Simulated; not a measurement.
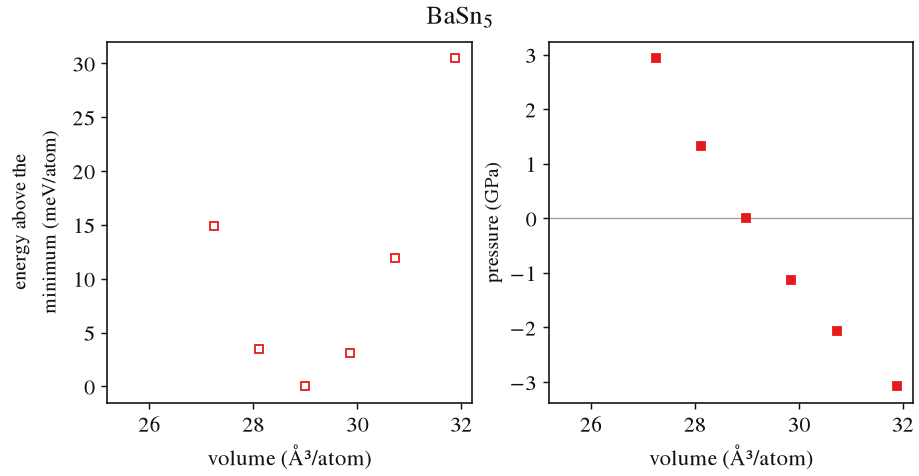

The plot gives the computed energy above the minimum and pressure against volume for BaSn₅, space group P6/mmm (No. 191).

Structure:
```xyz
6
Lattice="5.3343 0.0000 0.0000 -2.6671 4.6196 0.0000 0.0000 0.0000 7.0571" Properties=species:S:1:pos:R:3 pbc="T T T"
Ba    0.0000    0.0000    3.5285
Sn    2.6671    1.5399    5.5719
Sn    0.0000    0.0000    0.0000
Sn    2.6671    1.5399    1.4852
Sn    0.0000    3.0798    1.4852
Sn    0.0000    3.0798    5.5719
```

How it was computed, with an electronic-structure code: third-order Birch-Murnaghan fit to density functional energies at scaled volumes of the given relaxed cell, shape and atoms relaxed at each volume (as far as symmetry leaves them free); energies count from the fitted minimum; plane waves with PAW datasets, Γ-centred k mesh. Level: PBEsol, no spin polarisation.

| setting | value |
| --- | --- |
| wave cutoff | 420 eV |
| k mesh | 12×12×6 |
| occupations | Gaussian |
| smearing width | 0.1 eV |

The points at volume 25.506 Å³/atom and 26.375 Å³/atom are left out of the plot. What values does the calculation give there?

```json
{"volume (Å³/atom)": "25.506", "energy above the minimum (meV/atom)": "68.4", "pressure (GPa)": "7.15"}
{"volume (Å³/atom)": "26.375", "energy above the minimum (meV/atom)": "35.9", "pressure (GPa)": "4.86"}
```

Wall time of the runs with 6 atoms in the input, where recorded: PBEsol fixed-volume relaxation (7 runs), 74 s to 2.3 min each on 2 threads; PBEsol cell relaxation, 4.4 min on one thread. They ran on various Arm Neoverse and Intel Xeon processors. Each time covers all that its run computed. The hosts were shared, and the program was a development build.
